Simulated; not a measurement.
System: CrI3.

Input

```
crystal:
  lattice:
    - [6.9685486799, 0.0, 0.0]
    - [-3.4842743399, 6.0349401843, 0.0]
    - [0.0, 0.0, 20.7558563477]
  atoms:
    - { symbol: Cr, position: [0.22104815, 0.11052407, 0.0], spin: 3.26 }
    - { symbol: Cr, position: [0.88947592, 0.11052407, 0.33333333], spin: 3.26 }
    - { symbol: Cr, position: [0.88947592, 0.77895185, 0.66666667], spin: 3.26 }
    - { symbol: Cr, position: [0.55478676, 0.77739338, 0.0], spin: 3.26 }
    - { symbol: Cr, position: [0.22260662, 0.77739338, 0.33333333], spin: 3.26 }
    - { symbol: Cr, position: [0.22260662, 0.44521324, 0.66666667], spin: 3.26 }
    - { symbol: I, position: [0.88776395, 0.79907555, 0.92486928] }
    - { symbol: I, position: [0.20092445, 0.0886884, 0.25820261] }
    - { symbol: I, position: [0.88776395, 0.0886884, 0.07513072] }
    - { symbol: I, position: [0.9113116, 0.11223605, 0.59153594] }
    - { symbol: I, position: [0.20092445, 0.11223605, 0.74179739] }
    - { symbol: I, position: [0.9113116, 0.79907555, 0.40846406] }
    - { symbol: I, position: [0.24418299, 0.44417362, 0.92466634] }
    - { symbol: I, position: [0.55582638, 0.80000937, 0.25799967] }
    - { symbol: I, position: [0.24418299, 0.80000937, 0.07533366] }
    - { symbol: I, position: [0.19999063, 0.75581701, 0.591333] }
    - { symbol: I, position: [0.55582638, 0.75581701, 0.74200033] }
    - { symbol: I, position: [0.19999063, 0.44417362, 0.408667] }
    - { symbol: I, position: [0.53183183, 0.44390725, 0.07565284] }
    - { symbol: I, position: [0.55609275, 0.08792458, 0.40898617] }
    - { symbol: I, position: [0.53183183, 0.08792458, 0.92434716] }
    - { symbol: I, position: [0.91207542, 0.46816817, 0.7423195] }
    - { symbol: I, position: [0.55609275, 0.46816817, 0.59101383] }
    - { symbol: I, position: [0.91207542, 0.44390725, 0.2576805] }
basis:
  ecutwfc: 420
kpoints:
  mp_grid: { grid: [6, 6, 2] }
hamiltonian:
  xc: pbe
scf:
  occupations: { method: gaussian, width: 0.02 }
output:
  forces: true
  stress: true
  eigenvalues: true
  populations: true
  write_density: true
  write_potential: true
  elf: true
  volumetric_format: npy
magnetization:
  spin_polarized: true
relax:
  adjacent_minimum: "off"
  f_tol: 0.01
  max_steps: 80
  cell: { stress_tol: 0.05 }
```

Launched as:

```sh
dft run input.yaml --threads 8 --pin off --max-ram 20480MiB --backend cpu --events-out ev --progress --plain --runs-dir out
```

Below, planes, directions and counts refer to the conventional cell (a = 7.01 Å, b = 7.01 Å, c = 22.72 Å, α = 90.00°, β = 90.00°, γ = 120.00°).

The fields are those of the relaxed geometry.

Space group P3₁12; a cell that goes back to a database of computed crystals (as listed there, or changed since), not necessarily the ambient phase; started from the database_151 prototype, which need not be the ambient phase; spin-polarised.

These are results of an electronic-structure code, DFT PBE, scalar-relativistic, plane waves, PAW, not measurements.

What can the converged valence pseudo-density, electron localisation function and spin density tell about the bonding?

Cr–I (2.74 Å): ρ at the midpoint is about 0.38 e/Å³, with its minimum of 0.32 e/Å³ about 1.2 Å from Cr; the ELF is about 0.70 at the midpoint.
The largest spin moments sit on Cr: +3.0 μB (×6) in one cell of 24 atoms, with smaller moments on I (up to −0.06 μB): parallel main moments (a ferromagnetic arrangement) in this solution. The cell of the calculation (24 atoms) carries 18.0 μB of net spin moment.

Does the calculation make it a metal, or give it a gap?

It is gapped, with a Kohn–Sham gap of 1.2 eV on the k-point mesh, an upper bound to the gap of this method.

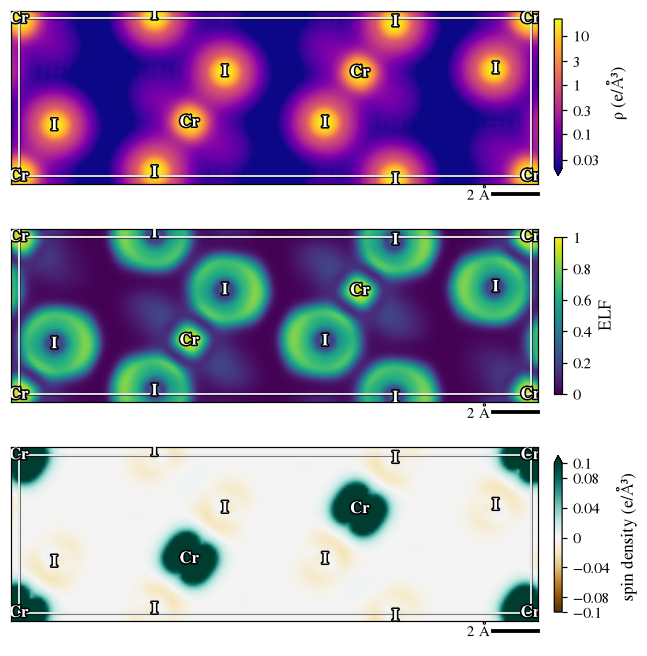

Computed valence pseudo-density, electron localisation function and spin density on the (11̄0) plane of the conventional cell, in this order. 

The density is the valence pseudo-density of a PAW calculation; it isn't the true density close to the nuclei.

Time and hardware: the PBE cell relaxation behind this (24 atoms in its input) took 33 min of wall time on 8 threads of Intel Xeon Platinum 8259CL (Skylake/Cascade Lake), with a peak memory of 10 GiB. The host was shared with other jobs. The program was a development build.
